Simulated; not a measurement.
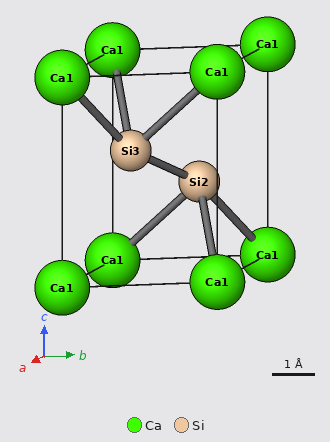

Figure 1. The structure as given in the input (ball-and-stick view of the cell of the calculation, seen slightly off an axis; atoms are numbered from 1 in the order of the input).

Run report: CaSi2, single-point calculation

The run: single-point calculation of CaSi2 (3 atoms in the cell). Method and program: DFT PBE, scalar-relativistic, plane waves, PAW, no spin polarisation.

The structure derives from an entry of the Crystallography Open Database. It belongs to a series of runs on one base structure; here: as before, with the keys of group charge set back to the reference's. Figures and captions count atoms from 1; the log counts them from 0 in places.

**Input**
```yaml
crystal:
  lattice:
    - [3.8500009506, 0.0, 0.0]
    - [-1.9250004753, 3.3341986279, 0.0]
    - [0.0, 0.0, 5.2]
  atoms:
    - { symbol: Ca, position: [0.0, 0.0, 0.0] }
    - { symbol: Si, position: [0.3333333333, 0.6666666667, 0.4] }
    - { symbol: Si, position: [0.6666666667, 0.3333333333, 0.6] }
basis:
  ecutwfc: 420
kpoints:
  mp_grid: { grid: [6, 6, 4] }
hamiltonian:
  xc: pbe
scf:
  occupations: { method: tetrahedron_uncorrected }
  max_iter: 91
output:
  forces: true
  stress: true
  eigenvalues: true
```

Run on 1 thread of an x86-64 CPU, shared host.

Launch command:
```bash
dft run input.yaml --threads 1 --pin off --max-ram 1331MiB --backend cpu --events-out ev --progress --plain --runs-dir out
```

**Log**
```
Engine: dft, x86_64-unknown-linux-gnu
Pseudopotentials: kind: paw
Pseudopotential: Ca, paw, valence charge 10, recommended cutoff 420 eV (normal), Ca.paw
Pseudopotential: Si, paw, valence charge 4, recommended cutoff 420 eV (normal), Si.paw
Functional definition: PBE
  parameter kappa = 0.804
  parameter beta = 0.06672455060314922
  exchange = pbe_x(kappa = kappa, mu = beta*pi^2/3)
  correlation = pbe_c(beta = beta)
Crystal: 3 atoms, lattice volume = 66.751 Å³
Basis set: ecut = 420 eV, 1301 PW (Γ), exchange–correlation on 54×54×72 points (8 copies of the dense FFT grid, shifted against one another)
Bands: 13, of which v1, the nominal top of the filled ones, is band 9 counted from 1 (8 counted from 0)
Symmetry: 12 space group operations
Space group: P-3m1 (ITA 164), of the structure as read, at distance tolerance 4.1e-5 Å
k-points: 24 of 144
Non-local potential: Ca, projectors of the file, l = 0: 3, l = 1: 2, l = 2: 2
Non-local potential: Si, projectors of the file, l = 0: 2, l = 1: 2, l = 2: 2
PAW form: soft (Blöchl's): semilocal exchange-correlation on the pseudo side does not see the compensation charge
PAW one-centre angular grid: Ca, 110 points (default); XC on 64 Gauss nodes
PAW one-centre angular grid: Si, 110 points (default); XC on 64 Gauss nodes
Initial density: superposition of atomic densities (neutral atoms: chi_scale 0, normalization atom), corrected by the library's trained network
Initial wavefunctions: pseudopotential atomic-orbital guess
Functional: x = pbe(κ = 0.804, μ = 0.2195149727645171), c = pbe(β = 0.06672455060314922)
SCF iter   1: F=—  HF=-3089.460974 eV  |F-HF|=—  |Δ(HF+E_count)|=         —  Δρ=3.82e-3  dr2=9.49e-3  ethr=1.77e-3  ⟨swp⟩=7.8  Hψ=2362  notcnv=0
preconditioner: auto → none  [metal: no gap  n_scr=8 (ndim 8)  ℏωp=14.4 eV  f_vac=0.000  sad-step TF]
SCF iter   2: F=—  HF=-3089.460744 eV  |F-HF|=—  |Δ(HF+E_count)|=   2.30e-4  Δρ=2.36e-3  dr2=4.02e-3  ethr=5.27e-5  ⟨swp⟩=1.8  Hψ=545  notcnv=0
SCF iter   3: F=—  HF=-3089.460703 eV  |F-HF|=—  |Δ(HF+E_count)|=   4.08e-5  Δρ=5.52e-4  dr2=8.85e-4  ethr=2.23e-5  ⟨swp⟩=3.0  Hψ=538  notcnv=0
SCF iter   4: F=—  HF=-3089.460439 eV  |F-HF|=—  |Δ(HF+E_count)|=   2.64e-4  Δρ=1.66e-4  dr2=5.91e-5  ethr=4.91e-6  ⟨swp⟩=2.5  Hψ=497  notcnv=0
SCF iter   5: F=—  HF=-3089.460405 eV  |F-HF|=—  |Δ(HF+E_count)|=   3.38e-5  Δρ=4.25e-5  dr2=4.25e-6  ethr=3.28e-7  ⟨swp⟩=3.0  Hψ=574  notcnv=0
SCF iter   6: F=—  HF=-3089.460404 eV  |F-HF|=—  |Δ(HF+E_count)|=   6.95e-7  Δρ=1.91e-5  dr2=9.11e-7  ethr=2.36e-8  ⟨swp⟩=2.2  Hψ=465  notcnv=0
SCF iter   7: F=-3089.460404 eV  HF=-3089.460404 eV  |F-HF|=1.20e-8  |Δ(HF+E_count)|=   2.63e-7  Δρ=3.09e-6  dr2=1.60e-8  ethr=5.56e-10  ⟨swp⟩=3.1  Hψ=1311  notcnv=0
SCF 1 converged in 7 iterations: F = -3089.460404 eV  dr2 = 1.60e-8
  greatest PAW one-centre occupation: 0.995 electrons in one spin orbital (limit 2), on the Ca atom at site 0 (counted from 0), in its partial waves of l = 0
```

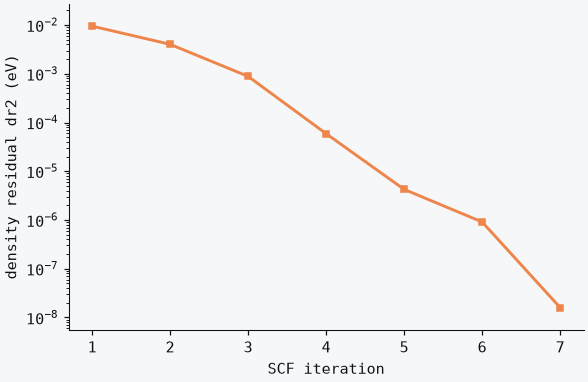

Figure 2. Convergence of the self-consistent field: density residual dr2 against the SCF iteration. The residual falls at every step.

```
SCF converged after 7 iterations
Free energy (F): -3089.460404 eV
Harris-Foulkes:  -3089.460404 eV  (|F-HF|=1.20e-8)
Internal energy: -3089.460051 eV  (E = F + TS)
E sigma→0 (E₀):  -3089.460404 eV
Entropy (-TS):   -0.000353 eV (-0.118 meV/atom)
Fermi energy:    7.923675 eV
--- Per-component energies (eV) ---
  E_band       = -126.557186
  E_kinetic    = 357.500029
  E_local      = -821.050293  (includes V_loc(G=0)·N_el)
  E_nonlocal   = 115.209378
  E_hartree    = 277.782486
  E_xc         = -247.602479
  E_vxc        = -264.672169  (∫ρ·V_xc dr)
  E_paw        = -1883.509794  (= ΣΔE_a)
  E_vpaw       = -69.107890  (= ΣTr[D̂ρ^β])
  E_aug_tail   = 0.000007  (compensation charges beyond the density's cutoff)
  E_ewald      = -887.789386
  E_smearing   = -0.000353  (= −TS)
  E_closure    = -0.000000  (closes the sum)
  Σ components = -3089.460404   (vs F -3089.460404, Δ=0.00e0)
--- Forces (eV/Å), atoms counted from 1 ---
  atom   1  Ca     0.00000000     0.00000000     0.00000000
  atom   2  Si     0.00000000     0.00000000     0.80882915
  atom   3  Si    -0.00000000    -0.00000000    -0.80882915
  max |Σ_I F_I| component: 2.22e-16 eV/Å
--- Stress (GPa, compression-positive) ---
        0.267016      -0.000000      -0.000000
       -0.000000       0.267016       0.000000
       -0.000000       0.000000      -3.806443
  P = ⅓ Tr σ = -1.0908 GPa (-10.908 kbar)
--- Band table (eV; the first three rows and the last of 24) ---
  k-point 0: bands = ["-33.7957", "-14.8928", "-14.7400", "-14.7400", "-3.5958", "3.1168", "5.1617", "6.7143", "6.7143", "9.5739", "10.1623", "10.1623", "10.7245"]
  k-point 1: bands = ["-33.7956", "-14.8976", "-14.7399", "-14.7399", "-3.4617", "2.0973", "6.6927", "6.8550", "6.8550", "9.2915", "9.2915", "9.6346", "10.4968"]
  k-point 2: bands = ["-33.7956", "-14.9024", "-14.7397", "-14.7397", "-3.3122", "1.4444", "7.0347", "7.0347", "8.8125", "8.8125", "8.8830", "8.9804", "9.7093"]
  k-point 23: bands = ["-33.7820", "-14.8681", "-14.8374", "-14.8374", "-0.1907", "-0.1907", "3.2221", "5.0591", "5.0591", "8.0385", "10.2160", "10.2160", "11.6287"]
```

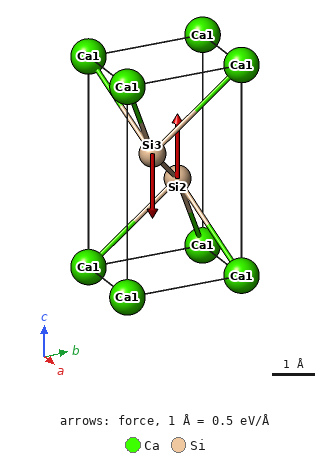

Figure 3. Forces on the atoms as red arrows (ball-and-stick view of the cell of the calculation, seen slightly off an axis; atoms are numbered from 1 in the order of the input). The largest act on Si2, Si3 (0.81 eV/Å). The geometry is not a stationary point of this energy.

**Results in brief**

| quantity | value |
| --- | --- |
| outcome | converged |
| space group (tolerance 0.01 Å) | P-3m1 (164) |
| electrons treated | 18 |
| free energy | −3089.4604 eV |
| Fermi energy | 7.924 eV |
| gap on the k-point mesh | none (metallic) |
| pressure | −1.09 GPa |
| largest force (length of the vector) | 0.809 eV/Å |
| wall time | 2.7 s |
| peak memory | 0.32 GiB |
